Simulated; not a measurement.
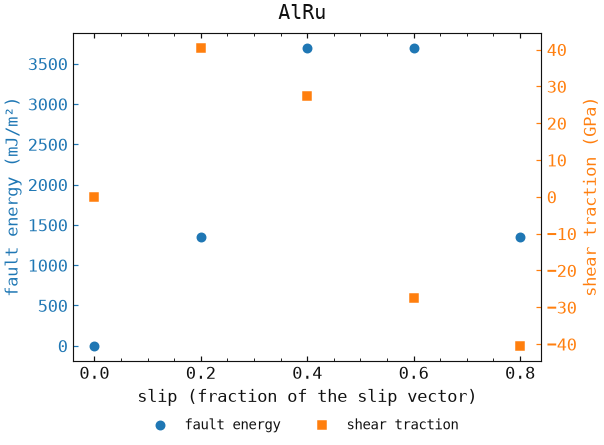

The plot gives the computed fault energy and shear traction against slip for AlRu, space group Pm-3m (No. 221).

Structure:
```yaml
crystal:
  lattice:
    - [0.00000, -2.97641, 0.00000]
    - [0.00000, 0.00000, -2.97641]
    - [8.92922, 0.00000, 0.00000]
  atoms:
    - { symbol: Al, position: [0.00000, 0.00000, 0.24998] }
    - { symbol: Al, position: [0.00000, 0.00000, 0.58332] }
    - { symbol: Al, position: [0.00000, 0.00000, 0.91665] }
    - { symbol: Ru, position: [0.50000, 0.50000, 0.08332] }
    - { symbol: Ru, position: [0.50000, 0.50000, 0.41665] }
    - { symbol: Ru, position: [0.50000, 0.50000, 0.74998] }
```

Method: rigid slide of a crystal across a plane by tilting cell vector c, one fault a cell, unrelaxed, by plane-wave density functional theory with PAW datasets, free energies less that of the undisturbed cell; scalar-relativistic. Level: PBEsol, no spin polarisation.

- wave cutoff: 420 eV
- k mesh: 20×20×7
- occupations: Gaussian
- smearing width: 0.15 eV
- k shift: (0, 0, 0) (mesh steps)
- start: relaxed
- height of the cut: 0 (fraction of cell vector c)
- slip vector: (1, 0) (multiples of cell vectors a and b)

The points at slip 0.6 and 0.8 follow from computed ones by symmetry.

The point at slip 0.1 is left out of the plot. What does the calculation give there?

```tsv
slip (fraction of the slip vector)	fault energy (mJ/m²)	shear traction (GPa)
0.1	361.5	23.74
```

Cost: 4 of the runs behind this (PBEsol single point; inputs of 6 atoms) took 14 to 81 s of wall time each, on 2 threads of Intel Xeon Platinum 8259CL (Skylake/Cascade Lake). Launch command: `dft run input.yaml --threads 2 --pin off --max-ram 5120MiB --backend cpu --events-out ev --progress --plain --runs-dir out`. The hosts were shared, and the program was a development build.
